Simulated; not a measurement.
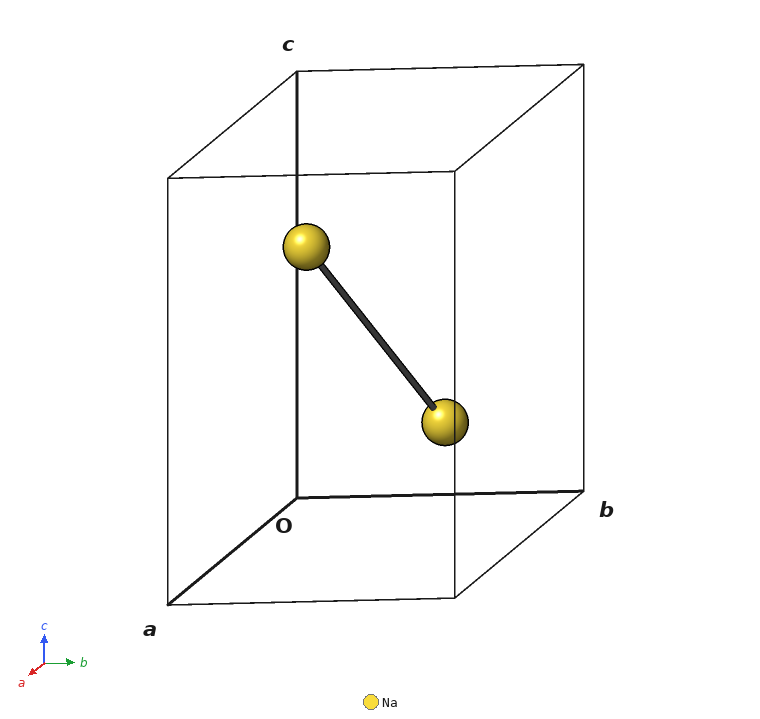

Crystal: Na, the end point of a relaxation at fixed volume with DFT r2SCAN, scalar-relativistic, plane waves, PAW. One unit cell is drawn above. The drawing is computed from the coordinates (standard cell, symmetry found to 0.002 Å).

```
Na
1.0
     3.84088    0.00000    0.00000
    -1.92044    3.32630    0.00000
     0.00000    0.00000    6.27470
Na
2
Direct
  0.33333 0.66667 0.25000
  0.66667 0.33333 0.75000
```

### What is its point group?

6/mmm (D6h), order 24, hexagonal system: one sixfold axis, six twofold axes, seven mirror planes, an inversion centre.

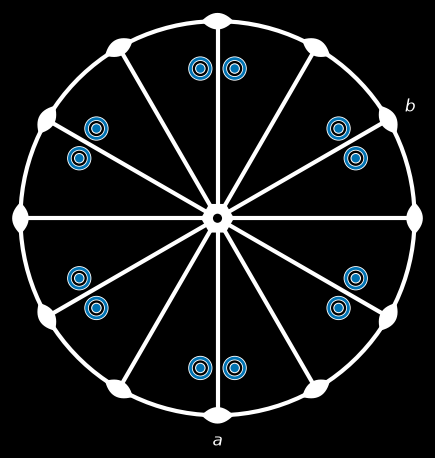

Stereographic projection: filled dots lie in the upper hemisphere, open rings in the lower; heavy lines are mirror planes (a heavy rim: a mirror in the plane of the page); lens, triangle, square and hexagon are 2-, 3-, 4- and 6-fold axes, a lens in an open square is −4, a triangle in an open hexagon −6; thin dashed diameters join the ends of axes that lie in the page; a small open circle marks inversion. The poles are one general form. The c axis points at the viewer.

### What does this class allow?

Class 6/mmm is centrosymmetric, so neither piezoelectric nor pyroelectric; it is not chiral. Its Laue class is 6/mmm.

Time and hardware: the r2SCAN fixed-volume relaxation behind this (2 atoms in its input) needed 22 s of wall time on one thread of Intel Xeon Platinum 8488C (Sapphire Rapids). The command was `dft run input.yaml --threads 1 --pin off --max-ram 2560MiB --backend cpu --events-out ev --progress --plain --runs-dir out`. The host was shared, so the time is rough. The program was a development build.
